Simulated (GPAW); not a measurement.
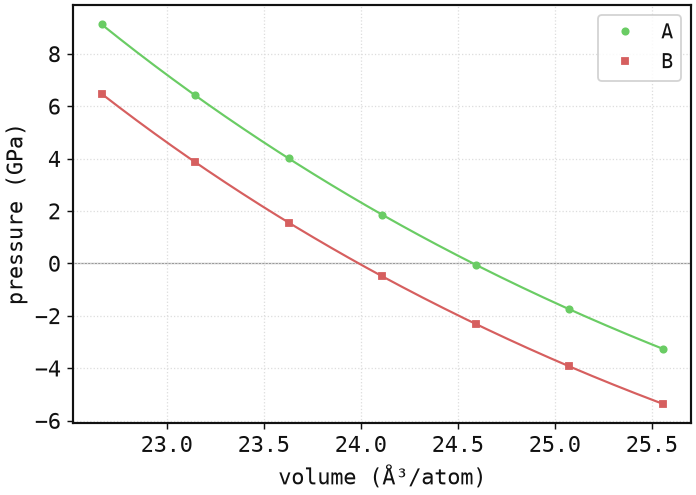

The picture above shows the pressure against volume, with one curve for each functional, for Te₂Pd (space group P-3m1). The labels are replaced by letters. In alphabetical order the cases are: LDA; PBEsol.

Computed with GPAW 26.7.0: PAW DFT in plane waves, on a grid or in atomic orbitals, no spin polarisation; energies at scaled volumes of the given cell, shape and fractions fixed, counted from the fit's minimum, third-order Birch-Murnaghan fit. All runs: no spin polarisation.

| setting | value |
| --- | --- |
| occupations | Fermi–Dirac |
| smearing width | 0.05 eV |
| wave cutoff | 600 eV |

Which letter stands for which functional?

Answer. A: PBEsol; B: LDA.

Caveats: the atomic fractions, and in a volume scan the shape, are frozen while scaling, which makes layered, chain and framework solids too stiff.

Of two timed runs behind this (inputs of 3 atoms), the shorter needed 1.8 min of wall time and the longer 6.6 min, on 1 to 4 threads or MPI ranks of Arm Neoverse V1 or Intel Xeon at 2.5 GHz (Skylake/Cascade Lake). The hosts were shared, so the times are rough.
